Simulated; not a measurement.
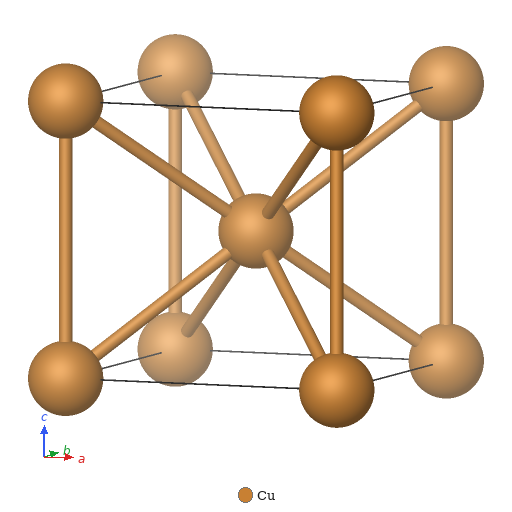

System: Cu, space group I4/mmm (No. 139). The picture shows the conventional cell.

The given structure:
```yaml
crystal:
  lattice:
    - [-1.44279, 1.44279, 1.37608]
    - [1.44279, -1.44279, 1.37608]
    - [1.44279, 1.44279, -1.37608]
  atoms:
    - { symbol: Cu, position: [0.00000, 0.00000, 0.00000] }
```

How it was computed, with an electronic-structure code: volume and cell lengths of one structure relaxed by several density functionals; plane waves with PAW datasets, Γ-centred k mesh. All runs: no spin polarisation.

occupations Gaussian; smearing width 0.1 eV.

The space group named is that of the starting cell.

Describe the result: the volume by functional. The cases: PBE; PBE+D3(BJ); PBEsol.

PBE+D3(BJ) gives 11.356 Å³/atom, PBEsol 11.361 Å³/atom and PBE 12.014 Å³/atom.

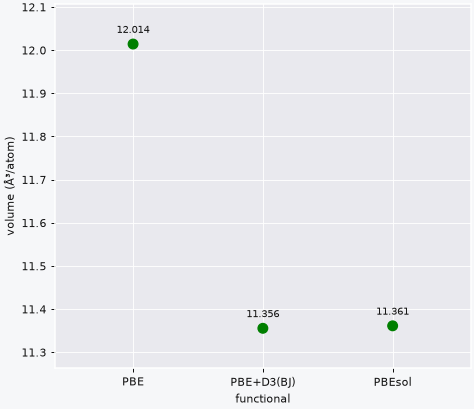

Cost: 3 of the runs behind this took 54 to 63 s of wall time each, on one thread of Arm Neoverse V2 or Intel Xeon Platinum 8259CL (Skylake/Cascade Lake). The hosts were shared, so the times are rough. The program was a development build.
